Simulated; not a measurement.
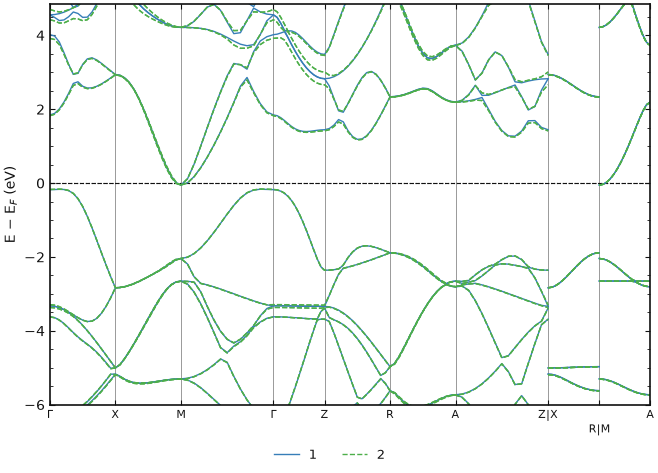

Band structures of SnO, space group P4/nmm (No. 129), 4 atoms in the cell (a = 3.814 Å, c = 4.887 Å (tetragonal axes)), by two methods on the same cell. Each is counted from its own Fermi level.

Question: Which curve is which? The methods: PBEsol+SOC, PBEsol.

Answer: 1 is PBEsol; 2 is PBEsol+SOC. PBEsol gives a gap of 0.11 eV along the path and PBEsol+SOC gives a gap of 0.11 eV along the path. Spin-orbit coupling splits levels that are degenerate without it.

Settings. PBEsol: built-in PAW, no spin polarisation, no spin-orbit coupling, 7×7×6 k mesh, 420 eV cutoff, Fermi-Dirac smearing of 0.05 eV. PBEsol+SOC: built-in PAW, spin-orbit coupling, no magnetisation, 7×7×6 k mesh, 420 eV cutoff, Fermi-Dirac smearing of 0.05 eV.

The PAW data sets were made with another functional. LDA, GGA and most meta-GGA functionals understate gaps. The usual form of SnO is litharge (tetragonal).

Wall-clock times with 4 atoms in the input: PBEsol band structure, 6 s; PBEsol band structure with spin-orbit coupling, 36 s. They ran on 2 threads of AMD EPYC 7R43 (Zen 3). This isn't a like-for-like benchmark. The hosts were shared, and the program was a development build.
